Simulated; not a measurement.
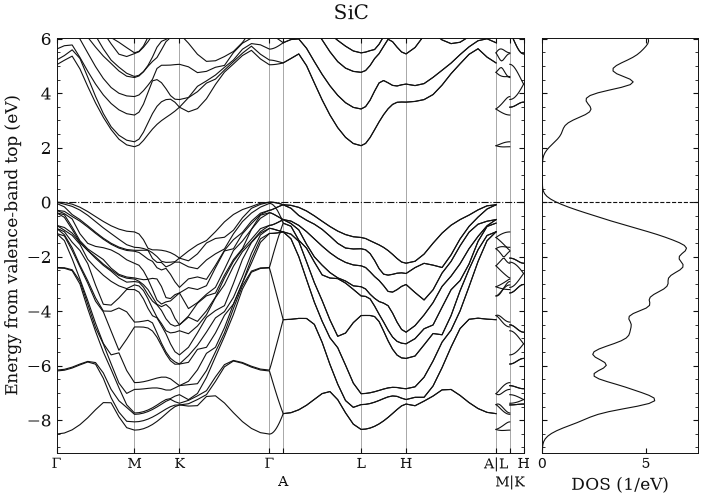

Band structure and density of states. Energies are counted from the top of the valence band. The DOS curve is built from the levels of the k mesh with Gaussians 0.55 eV wide, which also blur the band edges; ripples of that width can come from the mesh.

**Which Bravais lattice do the labels of the path belong to?**

A hexagonal (primitive) lattice: the path Γ–M–K–Γ–A–L–H–A|L–M|K–H runs through the special points of its Brillouin zone.

The material is SiC, space group P6_3mc, 12 atoms in the cell; a = 3.095 Å, c = 15.170 Å (hexagonal axes).

Computed with an electronic-structure code: BPBE, built-in PAW, no spin polarisation, no spin-orbit coupling, 10×10×2 k mesh, 420 eV cutoff, Fermi-Dirac smearing of 0.05 eV.

**Metal, semiconductor or insulator, and what is the gap?**

A semiconductor. The gap along this path is 2.03 eV and indirect, from the valence-band top at Γ to the conduction-band bottom between L and M; the smallest direct gap is 3.13 eV, at M. At M the lowest conduction band lies only 0.01 eV higher. At A the top valence band lies only 0.10 eV lower.

**How many bands meet at the valence-band top?**

Two bands meet at the valence-band top at Γ: it is doubly degenerate (spin aside). The next level lies only 0.05 eV lower.

**What are the direct gaps at Γ, K and A?**

The direct gaps are 5.04 eV at Γ, 5.54 eV at K and 5.21 eV at A.

The PAW data sets were made with another functional. LDA, GGA and most meta-GGA functionals understate gaps.

Run time: the BPBE band structure behind this (12 atoms in its input) took 35 s (wall time) on 2 threads of Arm Neoverse V1, with a peak memory of 0.62 GiB. Launch command: `dft run input.yaml --threads 2 --pin off --max-ram 5120MiB --backend cpu --events-out ev --progress --plain --runs-dir out`. The host was shared, so the time is rough. The program was a development build.
